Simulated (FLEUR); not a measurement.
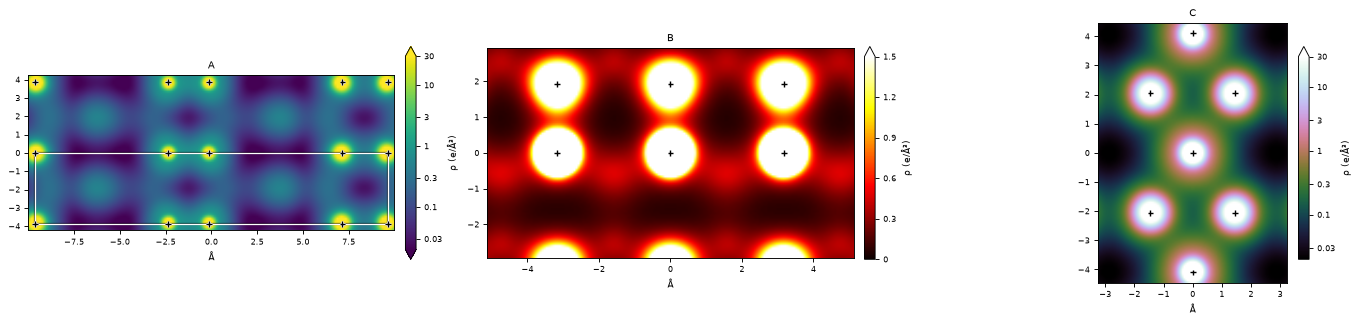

The total electron density of 3 systems, each on a plane through atoms (crosses mark nuclei in the plane).

Computed with Kohn-Sham DFT of a periodic cell, PBE, all-electron (FLEUR MaX-R8.1 (later development tree)).

System 1: GaN, the (100) plane of the conventional cell. Space group P6₃mc.

```
Ga N
1.0
     3.18000    0.00000    0.00000
    -1.59000    2.75396    0.00000
     0.00000    0.00000    5.16600
Ga N
2 2
Cartesian
  1.5900 0.9180 2.5830
  0.0000 1.8360 0.0000
  1.5900 0.9180 4.5203
  0.0000 1.8360 1.9373
```

System 2: GaP, the (11̄0) plane of the conventional cell. Space group R-3m; a structure from a database of computed crystals, not necessarily the ambient phase.

```yaml
crystal:
  lattice:
    - [3.88603, 0.00000, 0.00000]
    - [-1.94302, 3.36540, 0.00000]
    - [0.00000, 0.00000, 19.29243]
  atoms:
    - { symbol: Ga, position: [0.33333, 0.66667, 0.23129] }
    - { symbol: Ga, position: [0.00000, 0.00000, 0.56463] }
    - { symbol: Ga, position: [0.66667, 0.33333, 0.89796] }
    - { symbol: Ga, position: [0.33333, 0.66667, 0.10204] }
    - { symbol: Ga, position: [0.00000, 0.00000, 0.43537] }
    - { symbol: Ga, position: [0.66667, 0.33333, 0.76871] }
    - { symbol: P, position: [0.66667, 0.33333, 0.27594] }
    - { symbol: P, position: [0.33333, 0.66667, 0.60928] }
    - { symbol: P, position: [0.00000, 0.00000, 0.94261] }
    - { symbol: P, position: [0.00000, 0.00000, 0.05739] }
    - { symbol: P, position: [0.66667, 0.33333, 0.39072] }
    - { symbol: P, position: [0.33333, 0.66667, 0.72406] }
```

System 3: Cu$_{2}$Se, the (101) plane of the conventional cell. Space group Fm-3m; a structure from a database of computed crystals, not necessarily the ambient phase.

Which map belongs to which system?

Panel A is system 2, GaP: the plane holds Ga and P. P–P (2.21 Å): ρ at the midpoint is about 0.76 e/Å³. Panel B is system 1, GaN: the plane holds Ga and N. Ga–N (1.94 Å): the density is about 0.77 e/Å³ at the midpoint. Panel C is system 3, Cu$_{2}$Se: the plane holds Se and Cu. Cu–Se (2.51 Å): the density is about 0.38 e/Å³ at the midpoint.

Timing: 3 timed runs behind this (PBE single point; inputs of 3 to 4 atoms) took 2 to 11 min of wall time each, on one thread of Arm Neoverse N1 or Arm Neoverse V2. Launch command: `inpgen -f crystal.txt -profile fastHighL; fleur_MPI`. The hosts were shared with other jobs, which can slow a run.
